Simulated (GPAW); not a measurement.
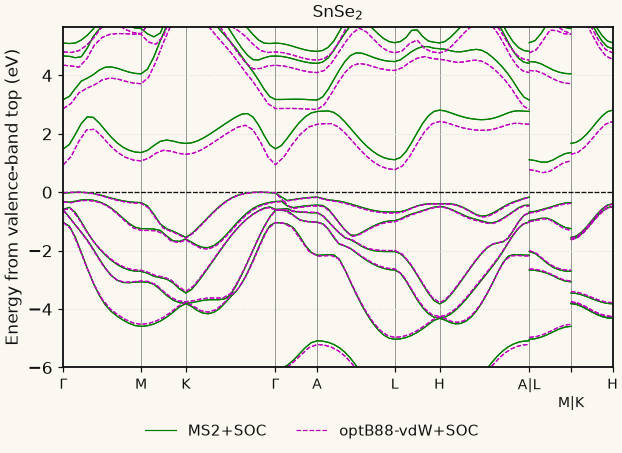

Band structures of CdI2-type SnSe2, space group P-3m1 (No. 164), 3 atoms in the cell (a = 3.811 Å, c = 6.136 Å (hexagonal axes)), by two methods on the same cell. Each is counted from its own valence-band top.

### What changes from one method to the other?

MS2+SOC gives a gap of 1.03 eV along the path and optB88-vdW+SOC gives a gap of 0.67 eV along the path.

Settings. MS2+SOC: GPAW PAW data sets (gpaw-data 1.2.1), spin-orbit coupling, no magnetisation, 6×6×3 k mesh, 600 eV cutoff, Fermi-Dirac smearing of 0.05 eV (GPAW 26.7.0). optB88-vdW+SOC: GPAW PAW data sets (gpaw-data 1.2.1), spin-orbit coupling, no magnetisation, 6×6×3 k mesh, 600 eV cutoff, Fermi-Dirac smearing of 0.05 eV (GPAW).

Spin-orbit coupling was added after a scalar SCF, so levels and gaps hold it while energy, forces, pressure and moments don't. This program's spin-orbit splittings come out too wide for heavy elements. The PAW data sets were made with another functional. LDA, GGA and most meta-GGA functionals understate gaps.

Wall times with 3 atoms in the input: optB88-vdW band structure, 1.7 min on one thread of Arm Neoverse V1; MS2 band structure, 5.1 min on one thread of Arm Neoverse V2. This isn't a like-for-like benchmark. The hosts were shared, so the times are rough.
